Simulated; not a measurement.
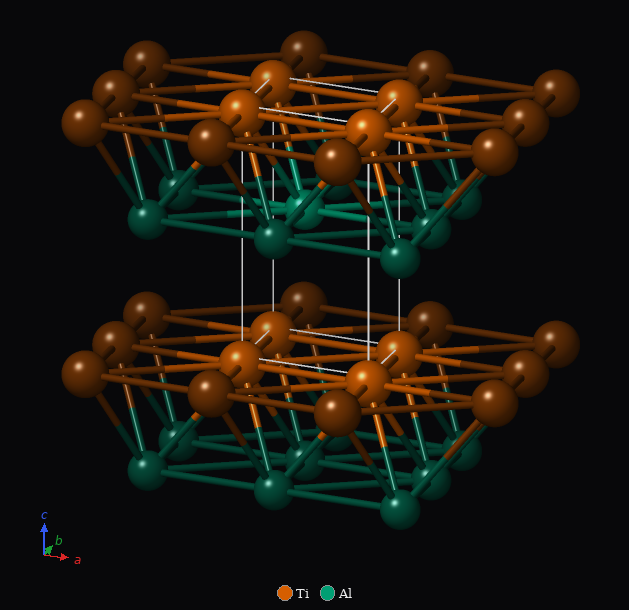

Ball-and-stick model, viewed slightly off an axis. The edges of the conventional unit cell are marked. Neighbours across the faces are drawn wherever a bond reaches them, in fainter colours. Cell: a = 2.890 Å, b = 2.890 Å, c = 4.434 Å, α = 90.00°, β = 90.00°, γ = 120.00°.

The structure is one of TiAl. Space group P3m1 (No. 156), lattice primitive hexagonal. Atoms per cell: 2 (1 Ti, 1 Al). Coordination numbers from the bonds drawn: Ti 9 and Al 9. Some metal-metal contacts may not be counted.

The structure comes from a structure listed in the Materials Project. The cell was then strained or its atoms displaced on purpose. A calculation with the program used it as input.

At this level of theory the cell isn't at rest (compressed, at 7 GPa and forces up to 2.8 eV/Å), so its distances can differ from those at equilibrium, the more so the softer the solid.

Time and hardware: the PBEsol single point behind this (2 atoms in its input) took 18 s on one thread (processor not recorded). The command was `dft run input.yaml --threads 1 --pin off --max-ram 1331MiB --backend cpu --events-out ev --progress --plain --runs-dir out`. The program was a development build.
